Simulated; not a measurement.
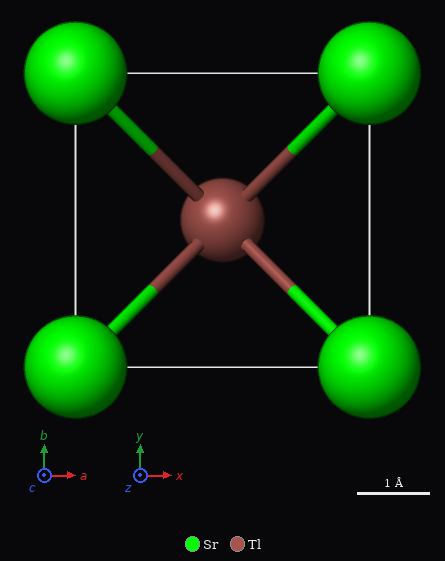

Solid SrTl (Pm-3m): the cell is strained along x and oppositely along y, with the atoms kept at their fractional coordinates. x, y and z are the Cartesian axes of the input. The picture shows the reference cell. The picture is a ball-and-stick view of the cell of the calculation, seen along the c axis.

The calculation used DFT PBE, scalar-relativistic, plane waves, PAW. Settings: plane-wave cutoff 420 eV; k-point mesh 14 × 14 × 14; occupations gaussian; smearing width 0.15 eV; no spin polarisation. Energies (free energies at the smearing named) are counted from the relaxed crystal.

Input file:
```yaml
crystal:
  lattice:
    - [4.1118857337, 0.0, 0.0]
    - [0.0, 4.1118857337, 0.0]
    - [0.0, 0.0, 4.1118857337]
  atoms:
    - { symbol: Sr, position: [0.0, 0.0, 0.0] }
    - { symbol: Tl, position: [0.5, 0.5, 0.5] }
basis:
  ecutwfc: 420
kpoints:
  mp_grid: { grid: [14, 14, 14] }
hamiltonian:
  xc: pbe
scf:
  occupations: { method: gaussian, width: 0.15 }
output:
  forces: true
  stress: true
  eigenvalues: true
```

Launched with:
```bash
dft run input.yaml --threads 1 --pin off --max-ram 2560MiB --backend cpu --events-out ev --progress --plain --runs-dir out
```

> What energies does the calculation give (the strain: −0.1500, −0.1125, −0.0750, −0.0375, 0.0000, 0.0375, 0.0750, 0.0937, 0.1125, 0.1312, 0.1500)?

```
 strain  E − E(ref) (meV/atom)
−0.1500                  112.5
−0.1125                   61.3
−0.0750                   28.1
−0.0375                    8.2
 0.0000                    0.0
 0.0375                    8.2
 0.0750                   28.1
 0.0937                   42.4
 0.1125                   61.3
 0.1312                   84.7
 0.1500                  112.5
```

Points that are alike by symmetry were computed once.

Of the computed points the lowest is at the strain 0.00, 0.0 meV/atom. At the ends of the scan the energy is 112.5 meV/atom (−0.15) and 112.5 meV/atom (0.15). The distortion takes the space group from Pm-3m to Pmmm. At the strain −0.15 the cell of the drawing goes a 4.112 → 3.495 Å, b 4.112 → 4.729 Å.

As a plot (hollow markers are points alike by symmetry):

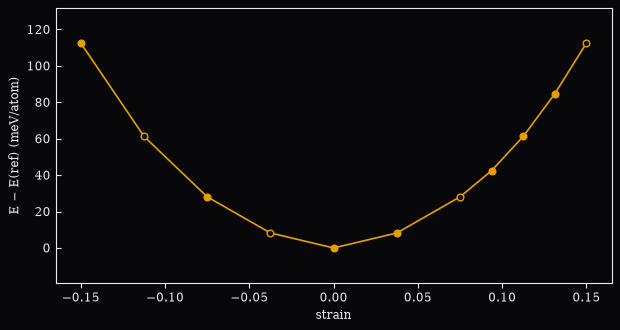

Cost: 7 of the runs behind this (PBE single point; inputs of 2 atoms) took 6 to 29 s of wall time each (median 24 s), on one thread of AMD EPYC 7R43 (Zen 3). The hosts were shared, and the program was a development build.
